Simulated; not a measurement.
Single-point calculation of TaRu (part 2 of 2)

Continued. System: TaRu (interface cell, 24 atoms in the cell). Method: DFT PBE, scalar-relativistic, plane waves, PAW, no spin polarisation; cutoff 420 eV, 12×9×6 k-mesh, Gaussian smearing of 0.1 eV. The structure derives from an entry of the Crystallography Open Database. It belongs to a series of runs on one base structure; here: antiphase boundary on (2 1 1), species swapped, relaxed, on a denser mesh.

Geometry of the input (Å; fractional positions):
```
4.4882  0.0000  0.0000
0.0000  5.4970  0.0000
0.0000  0.0000  15.8250
Ta 0.0000  0.5068  0.0019
Ta 0.5000  0.1565  0.0794
Ta 0.0000  0.8359  0.1670
Ta 0.5000  0.4974  0.2497
Ta 0.0000  0.1768  0.3373
Ta 0.5000  0.8265  0.4148
Ru 0.0000  -0.0019  0.0161
Ru 0.5000  0.6474  0.0903
Ru 0.0000  0.3322  0.1698
Ru 0.5000  0.0011  0.2468
Ru 0.0000  0.6859  0.3263
Ru 0.5000  0.3352  0.4005
Ru 0.0000  0.4981  0.5161
Ru 0.5000  0.1474  0.5903
Ru 0.0000  0.8322  0.6698
Ru 0.5000  0.5011  0.7468
Ru 0.0000  0.1859  0.8263
Ru 0.5000  0.8352  0.9005
Ta 0.0000  1.0068  0.5019
Ta 0.5000  0.6565  0.5794
Ta 0.0000  0.3359  0.6670
Ta 0.5000  -0.0026  0.7497
Ta 0.0000  0.6768  0.8373
Ta 0.5000  0.3265  0.9148
```

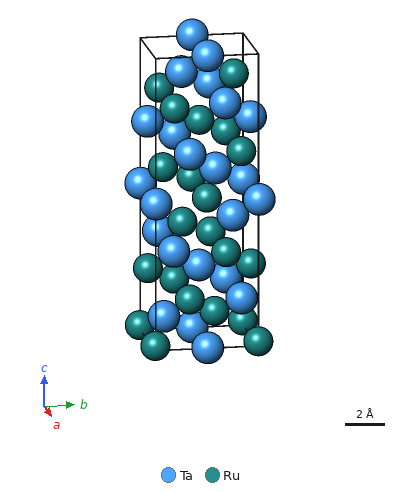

The input geometry (spheres-only view of the cell of the calculation, seen slightly off an axis).

**The program's output, continued**
```
  k-point 0: bands = ["-52.4267", "-52.4267", "-52.4175", "-52.4175", "-52.3143", "-52.3143", "-52.3142", "-52.3142", "-52.0519", "-52.0519", "-52.0399", "-52.0399", "-47.8253", "-47.8252", "-47.8148", "-47.8148", "-47.6021", "-47.6016", "-47.6003", "-47.5999", "-47.3716", "-47.3715", "-47.3121", "-47.3121", "-22.4930", "-22.4925", "-22.4849", "-22.4846", "-22.4840", "-22.4835", "-22.4464", "-22.4463", "-22.4237", "-22.4233", "-22.4003", "-22.4001", "-22.3785", "-22.3783", "-22.3675", "-22.3673",
      "-22.3462", "-22.3458", "-22.3446", "-22.3443", "-22.2766", "-22.2727", "-22.2661", "-22.2648", "-22.1332", "-22.1276", "-22.1268", "-22.1265", "-22.1236", "-22.1235", "-22.0464", "-22.0462", "-22.0454", "-22.0453", "-21.9893", "-21.9881", "-14.4292", "-14.4111", "-14.4107", "-14.4066", "-14.3846", "-14.3737", "-14.3400", "-14.3379", "-14.3268", "-14.3071", "-14.3038", "-14.3020", "-14.2827", "-14.2733", "-14.2242", "-14.2006", "-14.1863", "-14.1788", "-14.1407", "-14.1323",
      "-14.1268", "-14.1257", "-14.0735", "-14.0660", "-14.0076", "-14.0047", "-13.9153", "-13.9124", "-13.7860", "-13.7846", "-13.7360", "-13.7280", "-13.6679", "-13.6554", "-13.5819", "-13.5819", "12.2076", "12.8795", "13.2439", "14.8873", "14.9093", "14.9123", "14.9999", "15.0985", "15.1192", "15.3640", "15.3801", "15.4482", "15.4639", "15.7860", "15.8043", "15.8046", "16.0157", "16.0688", "16.1036", "16.1532", "16.3803", "16.4411", "16.4613", "16.5102",
      "16.6091", "16.7298", "16.7427", "16.7550", "16.8103", "16.8645", "16.9901", "17.0505", "17.0519", "17.0598", "17.1932", "17.2051", "17.2569", "17.3181", "17.3303", "17.4463", "17.4618", "17.4770", "17.4799", "17.5753", "17.6562", "17.7019", "17.7564", "17.7794", "17.8175", "17.9560", "17.9630", "18.0691", "18.2609", "18.2981", "18.3332", "18.3415", "18.3827", "18.4409", "18.5347", "18.5693", "18.6192", "18.8128", "18.8473", "18.9375",
      "19.0207", "19.2005", "19.5345", "19.5393", "19.5498", "19.8792", "20.0363", "20.2154", "20.5289", "20.6407", "20.6684", "20.7260", "20.7365", "20.8365", "20.9091", "20.9546", "21.0295", "21.1824", "21.1987", "21.3771", "21.3865", "21.4086", "21.4615", "21.5144", "21.5252", "21.6122", "21.6568", "21.6602", "21.6948", "21.7130", "21.9038", "21.9197", "22.2395", "22.3327", "22.4143", "22.4544", "22.4923", "22.5411", "22.5659", "22.6837",
      "22.8249", "23.1939", "23.3118", "23.4765", "23.5803", "23.5829", "23.6087", "23.6238", "23.7600"]
  k-point 1: bands = ["-52.4267", "-52.4267", "-52.4175", "-52.4175", "-52.3143", "-52.3143", "-52.3142", "-52.3142", "-52.0519", "-52.0519", "-52.0399", "-52.0399", "-47.8253", "-47.8252", "-47.8148", "-47.8148", "-47.6021", "-47.6016", "-47.6003", "-47.5999", "-47.3716", "-47.3715", "-47.3121", "-47.3121", "-22.4929", "-22.4925", "-22.4849", "-22.4846", "-22.4840", "-22.4836", "-22.4464", "-22.4463", "-22.4237", "-22.4233", "-22.4003", "-22.4001", "-22.3785", "-22.3783", "-22.3675", "-22.3673",
      "-22.3461", "-22.3458", "-22.3446", "-22.3443", "-22.2763", "-22.2729", "-22.2660", "-22.2649", "-22.1329", "-22.1283", "-22.1267", "-22.1263", "-22.1236", "-22.1235", "-22.0464", "-22.0462", "-22.0454", "-22.0453", "-21.9892", "-21.9882", "-14.4283", "-14.4111", "-14.4108", "-14.4092", "-14.3835", "-14.3724", "-14.3443", "-14.3318", "-14.3283", "-14.3069", "-14.3047", "-14.3040", "-14.2808", "-14.2730", "-14.2230", "-14.2025", "-14.1858", "-14.1793", "-14.1404", "-14.1333",
      "-14.1263", "-14.1253", "-14.0730", "-14.0665", "-14.0074", "-14.0049", "-13.9151", "-13.9126", "-13.7859", "-13.7847", "-13.7355", "-13.7285", "-13.6670", "-13.6562", "-13.5819", "-13.5819", "12.2317", "12.7591", "13.3961", "14.6287", "14.9214", "14.9256", "15.1101", "15.1331", "15.2248", "15.3326", "15.3335", "15.3942", "15.4307", "15.8234", "15.8513", "15.8515", "16.0590", "16.0622", "16.1221", "16.1859", "16.3828", "16.3963", "16.4365", "16.5220",
      "16.6664", "16.6778", "16.7438", "16.7544", "16.7601", "16.8578", "16.8865", "17.0025", "17.0141", "17.0501", "17.0631", "17.2657", "17.3030", "17.3445", "17.3869", "17.4469", "17.4646", "17.5133", "17.6081", "17.6200", "17.6272", "17.6616", "17.7740", "17.8223", "17.8233", "17.9627", "17.9698", "18.0679", "18.2053", "18.2662", "18.3532", "18.3562", "18.3756", "18.4420", "18.5353", "18.6152", "18.6237", "18.8117", "18.8595", "18.9536",
      "19.0240", "19.0745", "19.1570", "19.6600", "19.8099", "19.9195", "20.0922", "20.1979", "20.5252", "20.6122", "20.7083", "20.7223", "20.7380", "20.8369", "20.8935", "20.9525", "21.0136", "21.1506", "21.1939", "21.3541", "21.3749", "21.3940", "21.4701", "21.5227", "21.5229", "21.5930", "21.6216", "21.6485", "21.7087", "21.7374", "21.8947", "21.9312", "22.2052", "22.2354", "22.3255", "22.4466", "22.5549", "22.6129", "22.6434", "22.6906",
      "22.8752", "23.1409", "23.3917", "23.4223", "23.4809", "23.6294", "23.6830", "23.6909", "23.8438"]
  k-point 2: bands = ["-52.4267", "-52.4267", "-52.4175", "-52.4175", "-52.3143", "-52.3143", "-52.3142", "-52.3142", "-52.0519", "-52.0519", "-52.0399", "-52.0399", "-47.8253", "-47.8252", "-47.8148", "-47.8148", "-47.6020", "-47.6017", "-47.6002", "-47.6000", "-47.3716", "-47.3715", "-47.3121", "-47.3121", "-22.4928", "-22.4926", "-22.4848", "-22.4846", "-22.4839", "-22.4837", "-22.4464", "-22.4463", "-22.4236", "-22.4234", "-22.4002", "-22.4002", "-22.3785", "-22.3783", "-22.3674", "-22.3673",
      "-22.3461", "-22.3459", "-22.3445", "-22.3443", "-22.2756", "-22.2737", "-22.2657", "-22.2651", "-22.1321", "-22.1295", "-22.1265", "-22.1261", "-22.1236", "-22.1235", "-22.0463", "-22.0463", "-22.0454", "-22.0453", "-21.9890", "-21.9884", "-14.4253", "-14.4149", "-14.4110", "-14.4108", "-14.3804", "-14.3724", "-14.3443", "-14.3328", "-14.3247", "-14.3107", "-14.3063", "-14.3046", "-14.2771", "-14.2729", "-14.2195", "-14.2075", "-14.1845", "-14.1807", "-14.1395", "-14.1354",
      "-14.1253", "-14.1247", "-14.0716", "-14.0679", "-14.0068", "-14.0054", "-13.9145", "-13.9131", "-13.7857", "-13.7850", "-13.7340", "-13.7300", "-13.6647", "-13.6584", "-13.5819", "-13.5819", "12.3033", "12.5771", "13.6727", "14.3070", "14.9526", "14.9597", "15.1443", "15.1713", "15.2404", "15.2661", "15.2995", "15.3403", "15.4841", "15.7877", "15.9624", "15.9782", "16.0882", "16.1431", "16.1508", "16.2469", "16.2843", "16.4144", "16.4552", "16.5483",
      "16.5727", "16.6355", "16.6844", "16.7413", "16.7474", "16.7526", "16.8230", "16.8369", "17.0238", "17.0469", "17.0970", "17.2283", "17.2891", "17.3501", "17.3979", "17.4733", "17.5057", "17.5294", "17.6451", "17.6660", "17.6748", "17.7898", "17.8376", "17.8627", "17.9267", "17.9869", "18.0071", "18.0622", "18.1393", "18.1631", "18.2105", "18.4260", "18.4788", "18.4999", "18.5096", "18.6103", "18.6731", "18.7061", "18.8488", "18.8722",
      "18.9202", "18.9324", "19.1554", "19.6268", "19.8569", "20.1390", "20.2287", "20.2291", "20.5054", "20.5727", "20.7201", "20.7381", "20.7697", "20.8357", "20.8597", "20.9493", "20.9628", "21.0273", "21.2022", "21.3033", "21.3560", "21.4370", "21.4887", "21.5130", "21.5296", "21.5475", "21.5511", "21.6180", "21.7578", "21.7866", "21.8708", "21.9361", "22.0875", "22.1385", "22.3201", "22.3797", "22.5884", "22.6713", "22.7162", "22.8251",
      "22.9883", "23.0558", "23.2573", "23.3099", "23.6636", "23.7516", "23.7621", "23.8445", "23.9587"]
  k-point 195: bands = ["-52.4215", "-52.4215", "-52.4215", "-52.4215", "-52.3140", "-52.3140", "-52.3140", "-52.3140", "-52.0454", "-52.0454", "-52.0454", "-52.0454", "-47.8207", "-47.8207", "-47.8207", "-47.8207", "-47.6023", "-47.6023", "-47.6023", "-47.6023", "-47.3426", "-47.3426", "-47.3426", "-47.3426", "-22.4886", "-22.4886", "-22.4885", "-22.4885", "-22.4649", "-22.4649", "-22.4649", "-22.4649", "-22.4116", "-22.4116", "-22.4115", "-22.4115", "-22.3693", "-22.3693", "-22.3692", "-22.3692",
      "-22.3370", "-22.3370", "-22.3369", "-22.3369", "-22.2697", "-22.2697", "-22.2680", "-22.2680", "-22.1243", "-22.1243", "-22.1230", "-22.1230", "-22.0954", "-22.0954", "-22.0953", "-22.0953", "-21.9986", "-21.9986", "-21.9985", "-21.9985", "-14.4618", "-14.4618", "-14.4553", "-14.4553", "-14.3736", "-14.3736", "-14.3676", "-14.3676", "-14.3206", "-14.3206", "-14.3165", "-14.3165", "-14.2534", "-14.2534", "-14.2446", "-14.2446", "-14.1613", "-14.1613", "-14.1517", "-14.1517",
      "-14.1011", "-14.1011", "-14.0968", "-14.0968", "-13.9931", "-13.9931", "-13.9931", "-13.9931", "-13.7406", "-13.7406", "-13.7388", "-13.7388", "-13.6116", "-13.6116", "-13.6113", "-13.6113", "15.2586", "15.2586", "15.2923", "15.2923", "15.4119", "15.4119", "15.4611", "15.4611", "15.9270", "15.9270", "15.9601", "15.9601", "16.0830", "16.0830", "16.1015", "16.1015", "16.2496", "16.2496", "16.2861", "16.2861", "16.5403", "16.5403", "16.5970", "16.5970",
      "16.8265", "16.8265", "17.0700", "17.0700", "17.1660", "17.1660", "17.1933", "17.1933", "17.2155", "17.2155", "17.2740", "17.2740", "17.3717", "17.3717", "17.3743", "17.3743", "17.4296", "17.4296", "17.5743", "17.5743", "17.6979", "17.6979", "17.7017", "17.7017", "17.8637", "17.8637", "17.9365", "17.9365", "18.1834", "18.1834", "18.3136", "18.3136", "18.3915", "18.3915", "18.5377", "18.5377", "18.5410", "18.5410", "18.6441", "18.6441",
      "18.7190", "18.7190", "18.7283", "18.7283", "18.9553", "18.9553", "19.1255", "19.1255", "19.4073", "19.4073", "19.6116", "19.6116", "20.4258", "20.4258", "20.4419", "20.4419", "20.7859", "20.7859", "20.8402", "20.8402", "21.0828", "21.0828", "21.2282", "21.2282", "21.3468", "21.3468", "21.3586", "21.3586", "21.5474", "21.5474", "21.5725", "21.5725", "21.8309", "21.8309", "21.8902", "21.8902", "21.9800", "21.9800", "22.1309", "22.1309",
      "22.3176", "22.3176", "22.4891", "22.4891", "22.6409", "22.6409", "22.7666", "22.7666", "23.2240"]
```

**Results in brief**

| quantity | value |
| --- | --- |
| outcome | converged |
| electrons treated | 348 |
| free energy | −189737.4349 eV |
| Fermi energy | 20.689 eV |
| gap on the k-point mesh | none (metallic) |
| largest force (length of the vector) | 0.014 eV/Å |
| hardware | 4 threads of Intel Xeon @ 2.50GHz (Skylake/Cascade Lake), 64 GiB of memory available, shared host |
| wall time | 5.2 min (CPU time 21 min) |
| peak memory | 9.1 GiB |

**Notes**

Spin–orbit coupling is left out, which matters for Ta.
